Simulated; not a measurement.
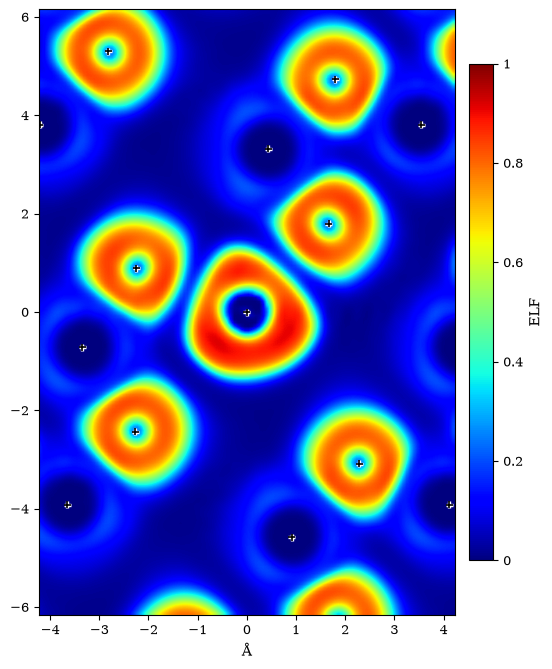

The electron localisation function on a plane through atoms (crosses mark nuclei in the plane).

All numbers below come from DFT PBE, scalar-relativistic, plane waves, PAW.

Candidates:
A. BaZn$_{17}$O$_{18}$ (cell with a defect), a = 7.76 Å, b = 7.76 Å, c = 7.76 Å, α = 78.63°, β = 78.63°, γ = 78.63°. 
B. Ti (interface cell), a = 3.26 Å, b = 5.40 Å, c = 21.37 Å, α = 90.00°, β = 90.00°, γ = 107.55°. Computed pressure about −3 GPa in this cell; computed without spin polarisation.

Question: Which candidate gave the map?

Answer: Candidate A: BaZn$_{17}$O$_{18}$ on the (011̄) plane of the calculation cell, which holds Ba, Zn and O. Zn–O (1.95 Å): the ELF peaks at about 0.80 in the valence shell of O, 0.6 Å from its nucleus, and is about 0.25 at the midpoint (no localised pair shows between them). Ba–O (2.42 Å): the ELF is about 0.25 at the midpoint (a closed-shell, largely ionic contact).

Wall-clock times: PBE relaxation (36 atoms), 37 s; PBE cell relaxation (20 atoms), 14 min. They ran on 4 threads of AMD EPYC 9R45 (Zen 5). Each time covers all that its run computed. The hosts were shared with other jobs. The program was a development build.
